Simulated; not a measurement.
# NbAs (I4_1md): reference runs

How does NbAs come out in PBE? The cell is run as given and disturbed.

All numbers are computed with an electronic-structure code; they aren't measurements. Logs are shortened: lines on timing, memory, paths and dates and some standing lists are left out, and cuts for length are marked.

**1. The structure**

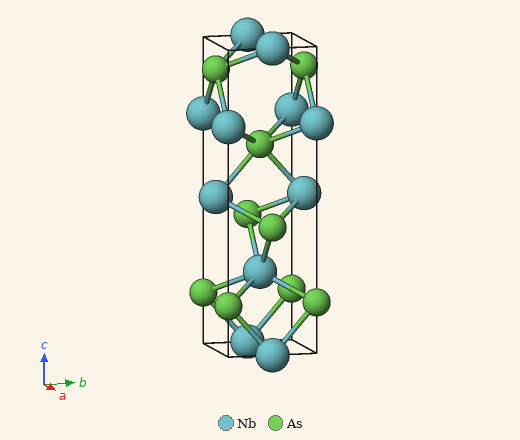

The structure, seen slightly off an axis (niobium teal, arsenic green).

**2. Single point, PBE**

input.yaml

```yaml
crystal:
  lattice:
    - [-1.72585, 1.72585, 5.84]
    - [1.72585, -1.72585, 5.84]
    - [1.72585, 1.72585, -5.84]
  atoms:
    - { symbol: Nb, position: [0.5, 0.0, 0.5] }
    - { symbol: Nb, position: [0.75, 0.75, 0.0] }
    - { symbol: As, position: [0.916, 0.416, 0.5] }
    - { symbol: As, position: [0.166, 0.166, 0.0] }
hamiltonian:
  xc: pbe
  pseudopotentials: { kind: paw }
kpoints:
  mp_grid: { grid: [11, 11, 11] }
scf:
  occupations: { method: fermi_dirac, width: 0.05 }
output:
  forces: true
  stress: true
  eigenvalues: true
```

Potentials or basis: built-in PAW.

Command:

```console
dft run input.yaml --threads 2 --pin off --max-ram 5120MiB --backend cpu --events-out ev --progress --plain --runs-dir out
```

The log of the run:

```text
Warning: RAYON_NUM_THREADS=2 ignored (pool sized by the plan → 2); use --threads N
basis.fft_grid_basis auto: the FFT boxes are laid along the combinations [[1, 0, 1], [0, 1, 1], [0, 0, 1]] of the cell's own vectors, 3.452, 3.452 and 6.330 Å long. The dense box has 24×24×45 points. Along the cell's own vectors, as sized, it would have 45×45×45, 3.52 times as many. Of the 8 symmetry operations that the crystal satisfies within crystal.symmetry.tolerance (time reversal apart; of a slab, those that keep its plane) the dense box along the cell's own vectors carries 8, and the one as laid loses 6 of those. basis.fft_grid_basis: typed keeps the cell's own vectors: state it where this run's energies or levels are differenced outside the engine with another run's, or held beside a run that keeps those vectors.
Engine: dft, aarch64-unknown-linux-gnu
Pseudopotentials: kind: paw
Pseudopotential: Nb, paw, valence charge 13, recommended cutoff 420 eV (normal), Nb.paw
Pseudopotential: As, paw, valence charge 15, recommended cutoff 420 eV (normal), As.paw
Functional definition: PBE
  parameter kappa = 0.804
  parameter beta = 0.06672455060314922
  exchange = pbe_x(kappa = kappa, mu = beta*pi^2/3)
  correlation = pbe_c(beta = beta)
Crystal: 4 atoms, lattice volume = 69.579 Å³
Basis set: ecut = 420 eV, 1371 PW (Γ), FFT grids on a1+a3, a2+a3, a3, exchange–correlation on 48×48×90 points (8 copies of the dense FFT grid, shifted against one another)
Bands: 34, of which v1, the nominal top of the filled ones, is band 28 counted from 1 (27 counted from 0)
Symmetry: 8 space group operations
Space group: I41md (ITA 109), of the structure as read, at distance tolerance 4.1e-5 Å
k-points: 126 of 1331 (time reversal used)
Non-local potential: Nb, projectors of the file, l = 0: 3, l = 1: 2, l = 2: 2, l = 3: 1
Non-local potential: As, projectors of the file, l = 0: 2, l = 1: 2, l = 2: 3, l = 3: 1
PAW form: soft (Blöchl's): semilocal exchange-correlation on the pseudo side does not see the compensation charge
PAW one-centre angular grid: Nb, 590 points (default); XC on 64 Gauss nodes
PAW one-centre angular grid: As, 590 points (default); XC on 64 Gauss nodes
Initial density: superposition of atomic densities (neutral atoms: chi_scale 0, normalization atom), corrected by the library's trained network
Initial wavefunctions: pseudopotential atomic-orbital guess
Functional: x = pbe(κ = 0.804, μ = 0.2195149727645171), c = pbe(β = 0.06672455060314922)
SCF iter   1: F=—  HF=-18819.584233 eV  |F-HF|=—  |Δ(HF+E_count)|=         —  Δρ=7.15e-3  dr2=2.41e-2  ethr=1.77e-3  ⟨swp⟩=5.8  Hψ=17293  notcnv=0
preconditioner: auto → Kerker (q_TF=auto, 2.631 Å⁻¹)  [metal: Δε(μ)=0.023 eV  Ē_g=6.952 eV  σ=0.050 eV  W_gap=0.12  n_scr=24 (ndim 8)  ℏωp=19.9 eV  f_vac=0.000  D(μ)=0.71/eV (n_scr^D=2)]
SCF iter   2: F=—  HF=-18819.583745 eV  |F-HF|=—  |Δ(HF+E_count)|=   4.88e-4  Δρ=4.21e-3  dr2=8.15e-3  ethr=4.30e-5  ⟨swp⟩=1.0  Hψ=5293  notcnv=0
SCF iter   3: F=—  HF=-18819.584339 eV  |F-HF|=—  |Δ(HF+E_count)|=   5.94e-4  Δρ=6.28e-4  dr2=2.37e-4  ethr=1.45e-5  ⟨swp⟩=2.5  Hψ=6479  notcnv=0
SCF iter   4: F=—  HF=-18819.584245 eV  |F-HF|=—  |Δ(HF+E_count)|=   9.43e-5  Δρ=2.97e-4  dr2=6.84e-5  ethr=4.24e-7  ⟨swp⟩=2.0  Hψ=7322  notcnv=0
SCF iter   5: F=—  HF=-18819.584241 eV  |F-HF|=—  |Δ(HF+E_count)|=   3.62e-6  Δρ=8.43e-5  dr2=6.40e-6  ethr=1.22e-7  ⟨swp⟩=2.2  Hψ=5356  notcnv=0
SCF iter   6: F=—  HF=-18819.584240 eV  |F-HF|=—  |Δ(HF+E_count)|=   1.08e-6  Δρ=1.82e-5  dr2=3.04e-7  ethr=1.14e-8  ⟨swp⟩=3.0  Hψ=7532  notcnv=0
SCF iter   7: F=-18819.584240 eV  HF=-18819.584240 eV  |F-HF|=1.03e-9  |Δ(HF+E_count)|=   1.43e-8  Δρ=3.92e-6  dr2=1.11e-8  ethr=1.79e-10  ⟨swp⟩=5.5  Hψ=14208  notcnv=0
SCF 1 converged in 7 iterations: F = -18819.584240 eV  dr2 = 1.11e-8
SCF converged after 7 iterations
Free energy (F): -18819.584240 eV
Harris-Foulkes:  -18819.584240 eV  (|F-HF|=1.03e-9)
Internal energy: -18819.578107 eV  (E = F + TS)
E sigma→0 (E₀):  -18819.581174 eV
Entropy (-TS):   -0.006133 eV (-1.533 meV/atom)
Fermi energy:    16.307559 eV
--- Per-component energies (eV) ---
  E_band       = -484.188740
  E_kinetic    = 999.052691
  E_local      = -4331.969832  (includes V_loc(G=0)·N_el)
  E_nonlocal   = -1101.128492
  E_hartree    = 2145.460551
  E_xc         = -512.206845
  E_vxc        = -588.362141  (∫ρ·V_xc dr)
  E_paw        = -9818.534289  (= ΣΔE_a)
  E_vpaw       = 247.298061  (= ΣTr[D̂ρ^β])
  E_aug_tail   = 0.000027  (compensation charges beyond the density's cutoff)
  E_ewald      = -6200.251917
  E_smearing   = -0.006133  (= −TS)
  E_closure    = -0.000000  (closes the sum)
  Σ components = -18819.584240   (vs F -18819.584240, Δ=0.00e0)
--- Forces (eV/Å), atoms counted from 1 ---
  atom   1  Nb     0.00000000     0.00000000    -0.29783959
  atom   2  Nb    -0.00000000     0.00000000    -0.29783959
  atom   3  As     0.00000000     0.00000000     0.29783137
  atom   4  As    -0.00000000    -0.00000000     0.29783137
  max |Σ_I F_I| component: 1.64e-5 eV/Å
--- Stress (GPa, compression-positive) ---
        3.054505       0.000000      -0.000000
        0.000000       3.054505       0.000000
       -0.000000      -0.000000       3.758976
  P = ⅓ Tr σ = 3.2893 GPa (32.893 kbar)
--- Band table (eV; the first three rows and the last of 126) ---
  k-point 0: bands = ["-38.8010", "-38.7725", "-19.2047", "-19.2047", "-19.1887", "-19.1845", "-19.1819", "-19.1805", "-19.1762", "-19.1755", "-19.1755", "-19.1733", "-15.0274", "-14.9119", "-14.9119", "-14.7586", "-14.7586", "-14.7125", "3.0770", "5.3570", "10.0985", "13.4899", "14.0525", "14.0525", "14.2768", "14.6355", "14.9214", "14.9214", "17.0300", "17.6055", "18.7173", "19.3143", "19.3143", "20.0144"]
  k-point 1: bands = ["-38.7985", "-38.7712", "-19.2054", "-19.2041", "-19.1880", "-19.1843", "-19.1833", "-19.1822", "-19.1760", "-19.1754", "-19.1739", "-19.1725", "-15.0185", "-14.9280", "-14.9246", "-14.7758", "-14.7698", "-14.7110", "3.2781", "5.4141", "10.2331", "13.0752", "13.8702", "13.9660", "14.0143", "14.4759", "15.0174", "15.1842", "16.7389", "17.2527", "18.7161", "18.9645", "19.5680", "19.8877"]
  k-point 2: bands = ["-38.7917", "-38.7681", "-19.2075", "-19.2023", "-19.1877", "-19.1865", "-19.1850", "-19.1833", "-19.1751", "-19.1749", "-19.1713", "-19.1704", "-15.0050", "-14.9697", "-14.9463", "-14.8159", "-14.7989", "-14.7124", "3.8203", "5.5315", "10.6722", "12.2185", "12.8997", "13.3757", "13.6079", "14.6736", "15.4090", "15.5806", "16.5537", "16.6710", "18.3437", "18.9383", "19.9489", "20.0630"]
  k-point 125: bands = ["-38.7861", "-38.7856", "-19.2066", "-19.2063", "-19.1855", "-19.1854", "-19.1822", "-19.1818", "-19.1754", "-19.1751", "-19.1736", "-19.1735", "-14.9427", "-14.9175", "-14.8713", "-14.8651", "-14.7634", "-14.7483", "4.0787", "4.0974", "12.2143", "12.3448", "13.3014", "13.6092", "13.6524", "14.1527", "15.3439", "15.8863", "17.0608", "17.8204", "18.0199", "18.2739", "19.4083", "19.5251"]
```

Run time: 12 s. Hardware: 2 threads of Arm Neoverse V1, shared host; peak memory 0.47 GiB.

Results:

```
Free energy            : -18819.5842 eV
Pressure               : 3.3 GPa
Largest force          : 0.298 eV/Å
Band gap on the k mesh : none (metal or under the smearing width)
```

Forces in eV/Å, atoms in the order of the input:
```
Nb   0.000  0.000 -0.298
Nb   0.000  0.000 -0.298
As   0.000  0.000  0.298
As   0.000  0.000  0.298
```

Stress tensor (GPa, compression positive):
```
3.05 0.00 0.00
0.00 3.05 0.00
0.00 0.00 3.76
```

Levels at points of the mesh, in eV from the Fermi level:
| k point | band 26 | band 27 | band 28 | band 29 | band 30 | band 31 |
| --- | --- | --- | --- | --- | --- | --- |
| (0.00, 0.00, 0.00) | -1.67 | -1.39 | -1.39 | 0.72 | 1.30 | 2.41 |

**3. Single point, PBE (atoms moved at random, drawn with an rms of 0.05 Å)**

input.yaml

```yaml
crystal:
  lattice:
    - [-1.72585, 1.72585, 5.84]
    - [1.72585, -1.72585, 5.84]
    - [1.72585, 1.72585, -5.84]
  atoms:
    - { symbol: Nb, position: [0.506457, -0.001157, 0.512873] }
    - { symbol: Nb, position: [0.751105, 0.759663, 0.007021] }
    - { symbol: As, position: [0.893408, 0.421019, 0.496569] }
    - { symbol: As, position: [0.159604, 0.170121, 0.002004] }
hamiltonian:
  xc: pbe
  pseudopotentials: { kind: paw }
kpoints:
  mp_grid: { grid: [11, 11, 11] }
scf:
  occupations: { method: fermi_dirac, width: 0.05 }
output:
  forces: true
  stress: true
  eigenvalues: true
```

Potentials or basis: built-in PAW.

Command:

```console
dft run input.yaml --threads 2 --pin off --max-ram 5120MiB --backend cpu --events-out ev --progress --plain --runs-dir out
```

The log of the run:

```text
Warning: RAYON_NUM_THREADS=2 ignored (pool sized by the plan → 2); use --threads N
basis.fft_grid_basis auto: the FFT boxes are laid along the combinations [[1, 0, 1], [0, 1, 1], [0, 0, 1]] of the cell's own vectors, 3.452, 3.452 and 6.330 Å long. The dense box has 24×24×45 points. Along the cell's own vectors, as sized, it would have 45×45×45, 3.52 times as many. basis.fft_grid_basis: typed keeps the cell's own vectors: state it where this run's energies or levels are differenced outside the engine with another run's, or held beside a run that keeps those vectors.
[... 9 set-up lines as earlier in the session ...]
Crystal: 4 atoms, lattice volume = 69.579 Å³
Basis set: ecut = 420 eV, 1371 PW (Γ), FFT grids on a1+a3, a2+a3, a3, exchange–correlation on 48×48×90 points (8 copies of the dense FFT grid, shifted against one another)
[... 39 lines left out ...]
  E_aug_tail   = 0.000028  (compensation charges beyond the density's cutoff)
  E_ewald      = -6193.399638
  E_smearing   = -0.006076  (= −TS)
  E_closure    = 0.000000  (closes the sum)
  Σ components = -18819.456217   (vs F -18819.456217, Δ=0.00e0)
--- Forces (eV/Å), atoms counted from 1 ---
  atom   1  Nb     0.28881868    -0.95334329    -0.09890800
  atom   2  Nb     0.01483244    -0.00511075    -1.51894955
  atom   3  As    -0.35690949     0.65454962     1.35270070
  atom   4  As     0.05325870     0.30390740     0.26514001
  max |Σ_I F_I| component: 1.68e-5 eV/Å
--- Stress (GPa, compression-positive) ---
        5.003562      -0.246160       0.218766
       -0.246160       1.655196      -0.569948
        0.218766      -0.569948       5.905990
  P = ⅓ Tr σ = 4.1882 GPa (41.882 kbar)
--- Band table (eV; the first three rows and the last of 666) ---
  k-point 0: bands = ["-38.8107", "-38.7529", "-19.2435", "-19.2182", "-19.2132", "-19.2125", "-19.2041", "-19.1882", "-19.1696", "-19.1639", "-19.1596", "-19.1591", "-15.0374", "-14.9282", "-14.8980", "-14.7715", "-14.7206", "-14.7136", "3.0682", "5.3988", "10.0294", "13.4608", "13.7982", "14.1183", "14.2912", "14.5886", "14.9436", "14.9933", "17.0676", "17.6486", "18.6083", "19.3189", "19.3636", "19.8554"]
  k-point 1: bands = ["-38.8085", "-38.7513", "-19.2434", "-19.2176", "-19.2141", "-19.2123", "-19.2037", "-19.1880", "-19.1692", "-19.1652", "-19.1593", "-19.1581", "-15.0284", "-14.9420", "-14.9139", "-14.7854", "-14.7374", "-14.7092", "3.2683", "5.4444", "10.1761", "13.0335", "13.7226", "13.9660", "14.0728", "14.4601", "14.9848", "15.2397", "16.7556", "17.3069", "18.6395", "18.9585", "19.5470", "19.8942"]
  k-point 2: bands = ["-38.8027", "-38.7472", "-19.2435", "-19.2175", "-19.2160", "-19.2110", "-19.2024", "-19.1879", "-19.1688", "-19.1672", "-19.1592", "-19.1555", "-15.0157", "-14.9714", "-14.9488", "-14.8212", "-14.7704", "-14.7101", "3.8088", "5.5375", "10.6397", "12.1751", "12.8906", "13.3884", "13.6572", "14.6083", "15.3706", "15.6520", "16.5480", "16.6593", "18.2758", "18.9429", "19.8788", "20.0607"]
  k-point 665: bands = ["-38.7946", "-38.7431", "-19.2434", "-19.2209", "-19.2161", "-19.2085", "-19.2012", "-19.1886", "-19.1708", "-19.1665", "-19.1588", "-19.1520", "-15.1073", "-14.9582", "-14.9236", "-14.8519", "-14.8006", "-14.7401", "4.6970", "5.4840", "10.8238", "11.2149", "12.4108", "12.7417", "13.7740", "14.1540", "15.1943", "15.7135", "16.8329", "17.6184", "18.3584", "19.1540", "19.4306", "20.0370"]
```

It took 64 s on 2 threads of Arm Neoverse V1, shared host; peak memory 1.3 GiB.

What came out:

```yaml
Free_energy: -18819.4562 eV
Pressure: 4.2 GPa
Largest_force: 1.545 eV/Å
Band_gap_on_the_k_mesh: none (metal or under the smearing width)
```

Forces on the atoms (eV/Å):
```
Nb   0.289 -0.953 -0.099
Nb   0.015 -0.005 -1.519
As  -0.357  0.655  1.353
As   0.053  0.304  0.265
```
